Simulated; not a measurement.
**WS2: single-point calculation**

System: WS2 (slab, 27 atoms in the cell).
Method: DFT PBE+D3(BJ), scalar-relativistic, plane waves, PAW, no spin polarisation.

The structure derives from an entry of the Crystallography Open Database. It belongs to a series of runs on one base structure; here: the slab at its places in the relaxed adsorbed structure.

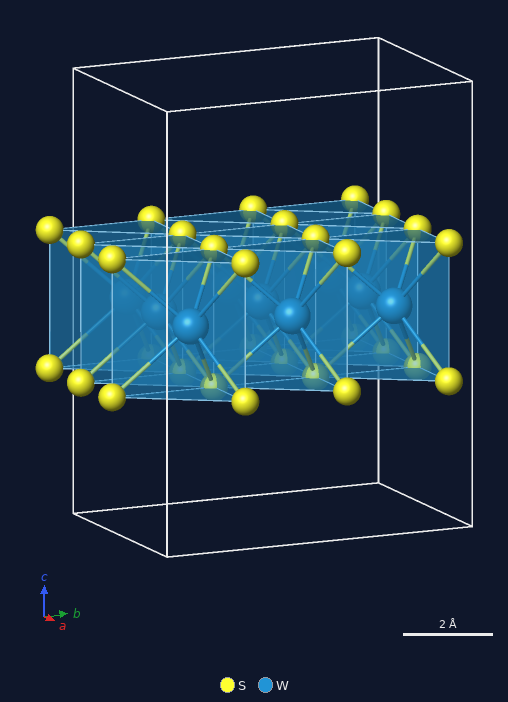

Fig. 1: The input geometry (polyhedral view of the cell of the calculation, with the vacuum cut short, seen slightly off an axis; polyhedra are completed across the faces of the cell). An atom can appear more than once, as a periodic image.

The input:
```yaml
crystal:
  lattice:
    - [9.4716094029, 0.0, 0.0]
    - [-4.7358047015, 8.2026543577, 0.0]
    - [0.0, 0.0, 22.8708666289]
  atoms:
    - { symbol: S, position: [0.4444444444, 0.2222222222, 0.3497899808] }
    - { symbol: S, position: [0.4444444444, 0.5555555556, 0.3497899808] }
    - { symbol: S, position: [0.4444444444, 0.8888888889, 0.3497899808] }
    - { symbol: S, position: [0.7777777778, 0.2222222222, 0.3497899808] }
    - { symbol: S, position: [0.7777777778, 0.5555555556, 0.3497899808] }
    - { symbol: S, position: [0.7777777778, 0.8888888889, 0.3497899808] }
    - { symbol: S, position: [0.1111111111, 0.2222222222, 0.3497899808] }
    - { symbol: S, position: [0.1111111111, 0.5555555556, 0.3497899808] }
    - { symbol: S, position: [0.1111111111, 0.8888888889, 0.3497899808] }
    - { symbol: W, position: [0.2219041569, 0.1110429606, 0.418722943] }
    - { symbol: W, position: [0.2222407477, 0.444425919, 0.4188163958] }
    - { symbol: W, position: [0.2222188481, 0.7777882523, 0.4187761328] }
    - { symbol: W, position: [0.5557570735, 0.1109095932, 0.4187185153] }
    - { symbol: W, position: [0.5556237061, 0.4447625097, 0.418722943] }
    - { symbol: W, position: [0.5551877043, 0.777554605, 0.4186805971] }
    - { symbol: W, position: [0.8891120617, 0.1114789624, 0.4186805971] }
    - { symbol: W, position: [0.8888784144, 0.4444478185, 0.4187761328] }
    - { symbol: W, position: [0.8890566781, 0.7776099885, 0.4188294092] }
    - { symbol: S, position: [0.4445693685, 0.2220972981, 0.4874266916] }
    - { symbol: S, position: [0.4444776303, 0.5558436382, 0.4877082945] }
    - { symbol: S, position: [0.4443751811, 0.8887936146, 0.4877592718] }
    - { symbol: S, position: [0.7778730521, 0.2222914856, 0.4877592718] }
    - { symbol: S, position: [0.7775653438, 0.5551862779, 0.4877170621] }
    - { symbol: S, position: [0.7775782329, 0.8890884337, 0.4874253424] }
    - { symbol: S, position: [0.1108230284, 0.2221890363, 0.4877082945] }
    - { symbol: S, position: [0.1111198548, 0.5555468119, 0.4878483643] }
    - { symbol: S, position: [0.1114803887, 0.8891013228, 0.4877170621] }
basis:
  ecutwfc: 420
kpoints:
  mp_grid: { grid: [2, 2, 1] }
hamiltonian:
  xc: pbe
  dispersion: d3bj
scf:
  occupations: { method: gaussian, width: 0.05 }
output:
  forces: true
  eigenvalues: true
  write_density: true
  volumetric_format: npy
efield:
  axis: 3
  dipole_correction: true
  ramp_width: 0.04
```

Run on 4 threads of Intel Xeon (Granite Rapids), 32 GiB of memory available, shared host.

Run as:
```bash
dft run input.yaml --threads 4 --pin off --max-ram 10240MiB --backend cpu --events-out ev --progress --plain --runs-dir out
```

Log:
```
Engine: dft, x86_64-unknown-linux-gnu
Pseudopotentials: kind: paw
Pseudopotential: S, paw, valence charge 6, recommended cutoff 420 eV (normal), S.paw
Pseudopotential: W, paw, valence charge 14, recommended cutoff 420 eV (normal), W.paw
Functional definition: PBE
  parameter kappa = 0.804
  parameter beta = 0.06672455060314922
  exchange = pbe_x(kappa = kappa, mu = beta*pi^2/3)
  correlation = pbe_c(beta = beta)
Crystal: 27 atoms, lattice volume = 1776.891 Å³
Basis set: ecut = 420 eV, 34709 PW (Γ), exchange–correlation on 128×128×320 points (8 copies of the dense FFT grid, shifted against one another)
Bands: 144, of which v1, the nominal top of the filled ones, is band 117 counted from 1 (116 counted from 0)
Symmetry: 2 space group operations
Space group: Cm (ITA 8), of the structure as read, at distance tolerance 1.2e-4 Å
k-points: 3 of 4
Non-local potential: S, projectors of the file, l = 0: 2, l = 1: 2, l = 2: 2
Non-local potential: W, projectors of the file, l = 0: 3, l = 1: 2, l = 2: 2, l = 3: 1
PAW form: soft (Blöchl's): semilocal exchange-correlation on the pseudo side does not see the compensation charge
PAW one-centre angular grid: S, 110 points (default); XC on 64 Gauss nodes
PAW one-centre angular grid: W, 590 points (default); XC on 64 Gauss nodes
Initial density: superposition of atomic densities (neutral atoms: chi_scale 0, normalization atom), corrected by the library's trained network
Initial wavefunctions: pseudopotential atomic-orbital guess
Functional: x = pbe(κ = 0.804, μ = 0.2195149727645171), c = pbe(β = 0.06672455060314922)
SCF iter   1: F=—  HF=-109731.161643 eV  |F-HF|=—  |Δ(HF+E_count)|=         —  Δρ=3.09e-3  dr2=2.22e-1  ethr=1.77e-3  p=0.000 e·Å  D=3.19e-5 V/Å  ΔV_dip=-0.00 eV  dr2_dipole=4.88e-7  V_vac-E_F(+/−)=5.03/5.04 eV  ⟨swp⟩=9.3  Hψ=2146  notcnv=0
efield: sawtooth ramp at fractional position 0.8988 (placed from the atoms, in the widest stretch of the axis that holds none; the zero of the levels goes with the place), width 0.0400; the density the first Hamiltonian is built on has a dipole p = 0.000 e·Å; the dipole correction subtracts the counter field D = 3.19e-5 V/Å, which shifts the + side's vacuum level by -0.00 eV against the − side's; the planar-averaged density in the ramp window peaks in size at 1.3e-5 e/Å³
preconditioner: auto → Resta (q_TF=auto, 1.946 Å⁻¹)  ε∞=2.8  [insulator: Δε(μ)=1.931 eV  Ē_g=8.335 eV  σ=0.050 eV  W_gap=1.00  n_scr=212 (ndim 8)  ℏωp=11.2 eV  f_vac=0.700  D(μ)=0.00/eV (n_scr^D=0)  ε∞_Penn≈2.8  vacuum switching on, ρ_ref=5.0e-3 e/Å³]
SCF iter   2: F=—  HF=-109731.190901 eV  |F-HF|=—  |Δ(HF+E_count)|=   2.93e-2  Δρ=1.88e-3  dr2=8.75e-2  ethr=9.47e-5  p=-0.000 e·Å  D=-3.06e-5 V/Å  ΔV_dip=0.00 eV  dr2_dipole=6.86e-7  V_vac-E_F(+/−)=4.79/4.79 eV  ⟨swp⟩=3.3  Hψ=829  notcnv=0  defer=65
SCF iter   3: F=—  HF=-109731.191080 eV  |F-HF|=—  |Δ(HF+E_count)|=   1.79e-4  Δρ=1.08e-3  dr2=9.94e-3  ethr=3.74e-5  p=0.000 e·Å  D=1.13e-5 V/Å  ΔV_dip=-0.00 eV  dr2_dipole=1.89e-7  V_vac-E_F(+/−)=4.83/4.83 eV  ⟨swp⟩=2.0  Hψ=573  notcnv=0  defer=65
SCF iter   4: F=—  HF=-109731.205937 eV  |F-HF|=—  |Δ(HF+E_count)|=   1.49e-2  Δρ=1.86e-4  dr2=4.91e-4  ethr=4.25e-6  p=-0.001 e·Å  D=-6.79e-5 V/Å  ΔV_dip=0.00 eV  dr2_dipole=2.23e-6  V_vac-E_F(+/−)=4.74/4.74 eV  ⟨swp⟩=2.0  Hψ=592  notcnv=0  defer=65
SCF iter   5: F=—  HF=-109731.206427 eV  |F-HF|=—  |Δ(HF+E_count)|=   4.91e-4  Δρ=1.12e-4  dr2=9.25e-4  ethr=2.10e-7  p=0.001 e·Å  D=1.52e-4 V/Å  ΔV_dip=-0.00 eV  dr2_dipole=2.01e-5  V_vac-E_F(+/−)=4.72/4.72 eV  ⟨swp⟩=3.0  Hψ=770  notcnv=0  defer=65
SCF iter   6: F=—  HF=-109731.206303 eV  |F-HF|=—  |Δ(HF+E_count)|=   1.25e-4  Δρ=2.57e-5  dr2=3.25e-5  ethr=2.10e-7  p=-0.000 e·Å  D=-9.85e-6 V/Å  ΔV_dip=0.00 eV  dr2_dipole=6.07e-9  V_vac-E_F(+/−)=4.72/4.72 eV  ⟨swp⟩=2.0  Hψ=552  notcnv=0  defer=65
SCF iter   7: F=—  HF=-109731.207686 eV  |F-HF|=—  |Δ(HF+E_count)|=   1.38e-3  Δρ=6.66e-6  dr2=2.83e-6  ethr=1.39e-8  p=-0.000 e·Å  D=-2.98e-5 V/Å  ΔV_dip=0.00 eV  dr2_dipole=1.31e-7  V_vac-E_F(+/−)=4.72/4.72 eV  ⟨swp⟩=2.7  Hψ=647  notcnv=0  defer=65
SCF iter   8: F=—  HF=-109731.207685 eV  |F-HF|=—  |Δ(HF+E_count)|=   1.11e-7  Δρ=4.62e-6  dr2=1.56e-6  ethr=1.21e-9  p=0.000 e·Å  D=1.84e-6 V/Å  ΔV_dip=-0.00 eV  dr2_dipole=2.14e-7  V_vac-E_F(+/−)=4.72/4.72 eV  ⟨swp⟩=2.3  Hψ=643  notcnv=0  defer=65
SCF iter   9: F=-109731.207685 eV  HF=-109731.207685 eV  |F-HF|=3.08e-8  |Δ(HF+E_count)|=   4.80e-8  Δρ=1.57e-6  dr2=9.76e-8  ethr=4.27e-11  p=-0.000 e·Å  D=-1.26e-5 V/Å  ΔV_dip=0.00 eV  dr2_dipole=4.92e-9  V_vac-E_F(+/−)=4.72/4.72 eV  ⟨swp⟩=13.3  Hψ=2455  notcnv=0
SCF 1 converged in 9 iterations: F = -109731.207685 eV  dr2 = 9.76e-8
  greatest PAW one-centre occupation: 1.000 electrons in one spin orbital (limit 2), on the W atom at site 17 (counted from 0), in its partial waves of l = 0
SCF converged after 9 iterations
Free energy (F): -109731.207685 eV
Harris-Foulkes:  -109731.207685 eV  (|F-HF|=3.08e-8)
Internal energy: -109731.207685 eV  (E = F + TS)
E sigma→0 (E₀):  -109731.207685 eV
Fermi energy:    -0.193224 eV
Dipole field:    D = -0.000044 V/Å  (p = -0.000435 e·Å, saw-weighted, corrected)
Work function:   Φ+ = 4.7163 eV   Φ− = 4.7153 eV
Levels:          The Fermi level and band energies are counted from a zero that moves with the ramp; work functions are not
--- Per-component energies (eV) ---
  E_band       = -4539.543024
  E_kinetic    = 5997.672326
  E_local      = -173014.130931  (includes V_loc(G=0)·N_el)
  E_nonlocal   = 515.671578
  E_hartree    = 83456.083419
  E_xc         = -4159.414229
  E_vxc        = -3735.065706  (∫ρ·V_xc dr)
  E_paw        = -87868.216545  (= ΣΔE_a)
  E_vpaw       = -1215.901541  (= ΣTr[D̂ρ^β])
  E_aug_tail   = -0.000561  (compensation charges beyond the density's cutoff)
  E_efield     = 0.000000  (sawtooth field / dipole correction)
  E_vefield    = -0.000019  (∫n·V_field dr)
  E_ewald      = 65349.512347
  E_disp       = -8.385089  (pairwise vdW)
  E_smearing   = -0.000000  (= −TS)
  E_closure    = -0.000000  (closes the sum)
  Σ components = -109731.207685   (vs F -109731.207685, Δ=0.00e0)
--- Forces (eV/Å), atoms counted from 1 ---
  atom   1  S      0.00143181    -0.00082666     0.01583325
  atom   2  S     -0.01786052    -0.01065250    -0.01735626
  atom   3  S     -0.01365773    -0.01071270    -0.01525858
  atom   4  S      0.00244861     0.01718430    -0.01525858
  atom   5  S      0.00753164     0.00604968     0.00582769
  atom   6  S      0.01527634    -0.00881980     0.01690369
  atom   7  S      0.00029508     0.02079391    -0.01735626
  atom   8  S      0.00330005    -0.00190528     0.02292938
  atom   9  S     -0.00147336    -0.00954744     0.00582769
  atom  10  W      0.04636619     0.01073946    -0.00897233
  atom  11  W     -0.01450724     0.00837576    -0.02732617
  atom  12  W      0.00877098    -0.00360070    -0.00574023
  atom  13  W     -0.03450265     0.01992011    -0.00298323
  atom  14  W      0.01388244    -0.04552403    -0.00897233
  atom  15  W      0.02306101     0.04660702     0.00300673
  atom  16  W     -0.02883236    -0.04327493     0.00300673
  atom  17  W      0.00750379    -0.00579554    -0.00574023
  atom  18  W     -0.03612777     0.02085838    -0.04571538
  atom  19  S     -0.02336786     0.01349144     0.05564622
  atom  20  S      0.01241507    -0.02618982     0.01396950
  atom  21  S      0.00766713     0.00422820    -0.01678302
  atom  22  S      0.00017184    -0.00875403    -0.01678302
  atom  23  S     -0.00103210     0.03299139     0.01501490
  atom  24  S      0.02713956    -0.01566903     0.05931654
  atom  25  S      0.02888858     0.00234315     0.01396950
  atom  26  S     -0.00570086     0.00329139    -0.04179995
  atom  27  S     -0.02908743    -0.01560186     0.01501490
  max |Σ_I F_I| component: 2.21e-4 eV/Å
--- Band table (eV) ---
  k-point 0: bands = ["-75.0849", "-75.0716", "-75.0711", "-75.0711", "-75.0710", "-75.0701", "-75.0699", "-75.0639", "-75.0633", "-39.4740", "-39.4735", "-39.4734", "-39.4732", "-39.4717", "-39.4715", "-39.4705", "-39.4674", "-39.4347", "-39.4346", "-39.3838", "-39.3338", "-39.3337", "-39.3336", "-39.3333", "-39.3333", "-39.3327", "-39.3081", "-39.3080", "-39.2654", "-39.2646", "-39.2643", "-39.2642", "-39.2636", "-39.2633", "-39.2001", "-39.2001", "-15.9965", "-14.4801", "-14.4793", "-14.4776", "-14.4763", "-14.4744", "-14.4717", "-14.3637", "-13.8100", "-13.8094", "-13.8087", "-13.8064", "-13.8016", "-13.7992", "-13.4691", "-13.4686", "-13.4063", "-13.3971", "-7.5879", "-6.9915", "-6.9895", "-6.9779", "-6.9770", "-6.9754", "-6.9749", "-6.9737", "-6.9717", "-6.5678", "-6.5624", "-5.7295", "-5.7285", "-5.7251", "-5.7241", "-5.7219", "-5.7187", "-5.6935", "-5.6892", "-5.6785", "-5.6777", "-5.6774", "-5.6774", "-5.6736", "-5.6697", "-5.0563", "-5.0548", "-4.4548", "-4.4501", "-4.2175", "-4.2140", "-4.2119", "-4.2116", "-4.2073", "-4.2070", "-3.9688", "-3.9686", "-3.6018", "-3.5873", "-3.3615", "-3.1413", "-3.1411", "-3.1406", "-3.1393", "-3.1345", "-3.1227", "-2.7218", "-2.7203", "-2.7057", "-2.7047", "-2.7035", "-2.6988", "-2.6967", "-2.6960", "-2.4067", "-2.4056", "-2.4031", "-2.4027", "-2.4025", "-2.4007", "-1.3010", "-1.1583", "-1.1567", "0.7706", "0.7712", "1.4131", "1.4133", "1.4172", "1.4186", "1.4249", "1.4365", "1.4515", "1.4596", "1.4643", "1.4672", "1.4718", "1.4741", "1.7853", "1.7863", "1.9159", "1.9163", "2.1270", "2.1296", "2.4992", "2.5063", "2.5110", "2.5112", "2.5181", "2.5206", "2.9072"]
  k-point 1: bands = ["-75.0805", "-75.0800", "-75.0735", "-75.0728", "-75.0666", "-75.0665", "-75.0662", "-75.0657", "-75.0651", "-39.5608", "-39.5169", "-39.5167", "-39.5151", "-39.5144", "-39.4121", "-39.4101", "-39.3672", "-39.3669", "-39.3420", "-39.3416", "-39.3333", "-39.3326", "-39.3317", "-39.3311", "-39.3170", "-39.3167", "-39.3164", "-39.3162", "-39.3161", "-39.2928", "-39.2920", "-39.2854", "-39.2713", "-39.2708", "-39.2217", "-39.2215", "-15.5444", "-15.5421", "-14.7738", "-14.7723", "-14.1947", "-14.1937", "-13.9084", "-13.9052", "-13.8258", "-13.8248", "-13.8236", "-13.8226", "-13.7987", "-13.5776", "-13.5618", "-13.5613", "-13.5552", "-13.5531", "-7.7096", "-7.1638", "-7.1629", "-7.1609", "-7.1600", "-7.0663", "-7.0656", "-6.5131", "-6.5104", "-6.4515", "-6.4512", "-6.4503", "-6.4485", "-6.3821", "-5.7784", "-5.7728", "-5.6184", "-5.4429", "-5.4420", "-5.4403", "-5.4390", "-5.1524", "-5.1492", "-4.9820", "-4.9752", "-4.6997", "-4.6984", "-4.6951", "-4.6921", "-4.6418", "-4.6325", "-4.5565", "-4.3722", "-4.3660", "-3.9588", "-3.9556", "-3.9539", "-3.9527", "-3.5357", "-3.5339", "-3.4085", "-3.4034", "-3.3580", "-3.3397", "-3.3341", "-3.1967", "-3.1947", "-3.1912", "-3.1830", "-2.5862", "-2.5820", "-2.5472", "-2.5401", "-2.3664", "-2.1095", "-2.0413", "-2.0347", "-1.7730", "-1.7697", "-1.7650", "-1.7608", "-1.5900", "-1.5878", "0.8294", "0.8386", "1.1783", "1.1842", "1.4177", "1.4202", "1.4248", "1.4346", "1.5844", "1.5929", "1.6713", "1.6857", "1.6926", "1.6953", "1.8036", "1.8640", "1.8658", "2.2147", "2.2318", "2.2327", "2.2343", "2.2363", "2.4930", "2.4963", "2.5046", "2.5076", "2.5088"]
  k-point 2: bands = ["-75.0805", "-75.0799", "-75.0734", "-75.0730", "-75.0667", "-75.0663", "-75.0663", "-75.0656", "-75.0652", "-39.5608", "-39.5172", "-39.5165", "-39.5149", "-39.5145", "-39.4123", "-39.4099", "-39.3673", "-39.3668", "-39.3420", "-39.3417", "-39.3331", "-39.3327", "-39.3317", "-39.3312", "-39.3168", "-39.3167", "-39.3165", "-39.3162", "-39.3162", "-39.2931", "-39.2916", "-39.2854", "-39.2713", "-39.2707", "-39.2217", "-39.2215", "-15.5443", "-15.5422", "-14.7759", "-14.7701", "-14.1959", "-14.1924", "-13.9100", "-13.9036", "-13.8263", "-13.8263", "-13.8236", "-13.8206", "-13.7989", "-13.5775", "-13.5635", "-13.5605", "-13.5539", "-13.5535", "-7.7094", "-7.1645", "-7.1619", "-7.1612", "-7.1603", "-7.0676", "-7.0644", "-6.5137", "-6.5098", "-6.4532", "-6.4503", "-6.4501", "-6.4480", "-6.3823", "-5.7786", "-5.7724", "-5.6186", "-5.4426", "-5.4418", "-5.4417", "-5.4377", "-5.1518", "-5.1496", "-4.9828", "-4.9746", "-4.7026", "-4.6979", "-4.6934", "-4.6910", "-4.6399", "-4.6341", "-4.5568", "-4.3714", "-4.3662", "-3.9592", "-3.9563", "-3.9542", "-3.9517", "-3.5371", "-3.5325", "-3.4064", "-3.4054", "-3.3577", "-3.3397", "-3.3348", "-3.1972", "-3.1952", "-3.1903", "-3.1836", "-2.5886", "-2.5794", "-2.5470", "-2.5403", "-2.3665", "-2.1092", "-2.0410", "-2.0355", "-1.7727", "-1.7705", "-1.7637", "-1.7618", "-1.5913", "-1.5862", "0.8272", "0.8411", "1.1796", "1.1832", "1.4170", "1.4224", "1.4239", "1.4339", "1.5856", "1.5911", "1.6730", "1.6839", "1.6928", "1.6942", "1.8037", "1.8646", "1.8651", "2.2148", "2.2316", "2.2326", "2.2356", "2.2357", "2.4935", "2.4978", "2.5041", "2.5058", "2.5069"]
```

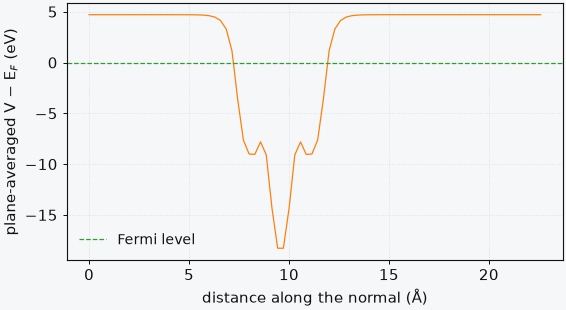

Fig. 2: Plane average of the electrostatic potential energy of an electron across the cell, from the Fermi level. The vacuum level lies 4.72 eV above the Fermi level.

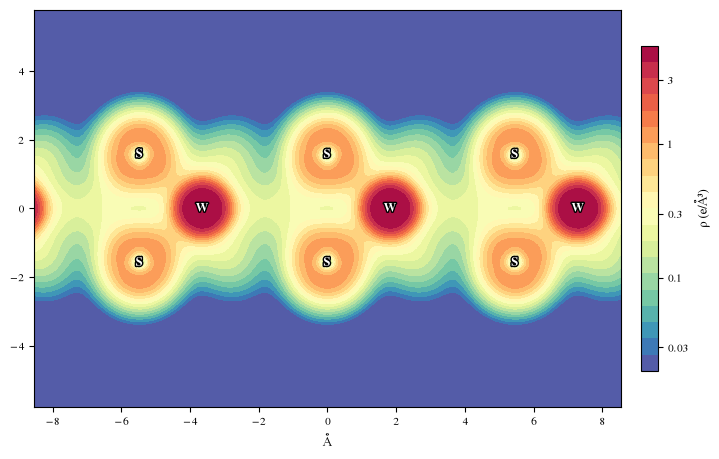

Fig. 3: Valence pseudo-density on the (110) plane of the calculation cell, a cut from vacuum to vacuum. The section cuts through S and W sites. W–S (2.41 Å): ρ is about 0.63 e/Å³ halfway. The density dies away to nearly zero in the vacuum. The plotted fields are those of the smooth pseudo-waves, so they aren't physical inside the PAW spheres.

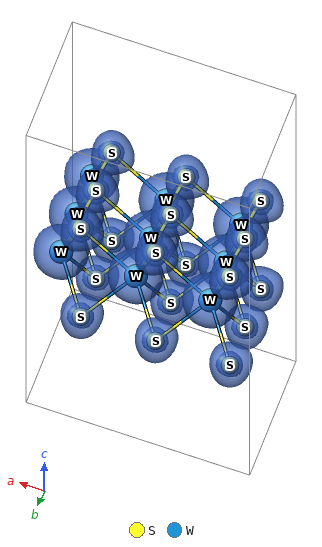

Fig. 4: Isosurface of the valence charge density (pseudo) at 1 e/Å³ (blue), seen at an oblique angle. Sticks mark near contacts. At this value the density breaks into separate islands; it holds about 45 % of the electrons treated as valence (semicore included). It is pinched off along the W–S (2.41 Å) contacts. On the grid the lowest density along these lines, outside the cores, is 0.63 e/Å³ (W–S, 2.41 Å).

Summary:

| quantity | value |
| --- | --- |
| outcome | converged |
| electrons treated | 234 |
| free energy | −109731.2077 eV |
| vacuum level above the Fermi level, top face | 4.72 eV |
| vacuum level above the Fermi level, bottom face | 4.72 eV |
| Fermi energy | −0.193 eV |
| gap on the k-point mesh | 1.93 eV |
| vacuum level above the Fermi level (upper face) | 4.72 eV |
| largest force (length of the vector) | 0.067 eV/Å |
| wall time | 10 s (CPU time 39 s) |
| peak memory | 3.9 GiB |

Remarks:

Spin–orbit coupling is left out, which matters for W.
